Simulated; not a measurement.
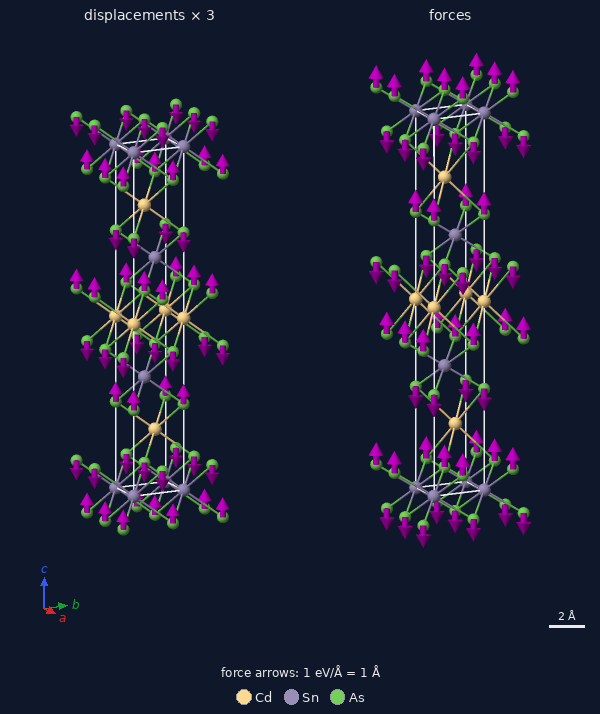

Left: a symmetric starting cell of CdSnAs₂, with purple arrows for the displacements applied to it (without the part that the change of the cell carries along). Right: the displaced structure with the computed forces. Besides, the cell is strained by +9.8 % along c and +0.8 % across it (volume +11.5 %). The picture is a ball-and-stick view of the conventional cell (3 times the calculation's cell), seen slightly off an axis. Lengths and directions refer to the drawn axes.

Theory: DFT PBEsol, scalar-relativistic, plane waves, PAW. (plane-wave cutoff 420 eV; k-point mesh 12 × 12 × 12; occupations gaussian; smearing width 0.1 eV; no spin polarisation)

**Where do the forces point?**

The As atoms are displaced by 0.39 Å relative to the cell. No relaxation follows. The starting cell wasn't computed here and needn't be at equilibrium, so the pressure needn't be due to the change alone. The pressure is −3.9 GPa (not all of it need come from the change, since the unchanged cell can be under pressure at this level too). The principal stresses (compression positive) are −4.5 GPa along c and −3.5 GPa across it. The largest forces, 1.3 eV/Å, act on 2 As atoms of the calculation's cell. The forces point straight back along the displacements (cosine −1.00). Near-neighbour distances before and after: As–Cd 2.874 → 3.240 Å, As–Sn 2.861 → 2.753 Å. The space group stays R-3m (No. 166).

Run time: the PBEsol single point behind this (4 atoms in its input) took 37 s of wall time on one thread (processor not recorded). The program was a development build.
